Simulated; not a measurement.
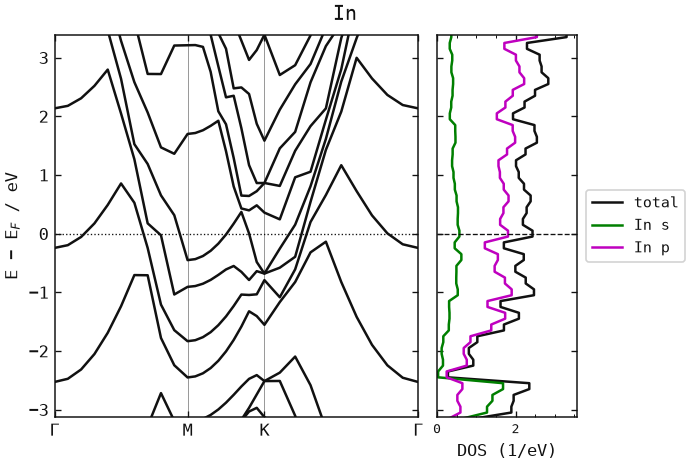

Band structure and density of states. Energies are counted from the Fermi level. The partial curves are projected on atomic shells.

The material is a slab of In, 4 atoms in the cell, the (0 0 1) slab of In, cut from the database cell, not relaxed.

PBE, all-electron LAPW, no spin polarisation, no spin-orbit coupling, 9×9×1 k mesh in the self-consistent step, Fermi-Dirac smearing of 0.05 eV.

Question: Metal, semiconductor or insulator?

Answer: A metal: bands cross the Fermi level along this path.

Question: What is the density of states at the Fermi level?

Answer: The density of states at the Fermi level is about 2.2 per eV and cell (mean within 0.25 eV), or 0.55 per atom.

The density of states comes from the program's own step for it, whose mesh and broadening can differ from those of the self-consistent step. Spin-orbit coupling is left out, which matters for In. The k mesh is thin for a metal, so its Fermi level is uncertain. Bands are joined in order of energy, so crossings between the computed points show as kinks or gaps.

Run time: the run behind this (4 atoms in its input) took 10 s on 4 threads of AMD EPYC 7B13 (Zen 3), with a peak memory of 0.49 GiB. Command: `dft run input.yaml --threads 4 --pin off --max-ram 14336MiB --backend cpu --events-out ev --progress --plain --runs-dir out`. The host was shared, and the program was a development build.
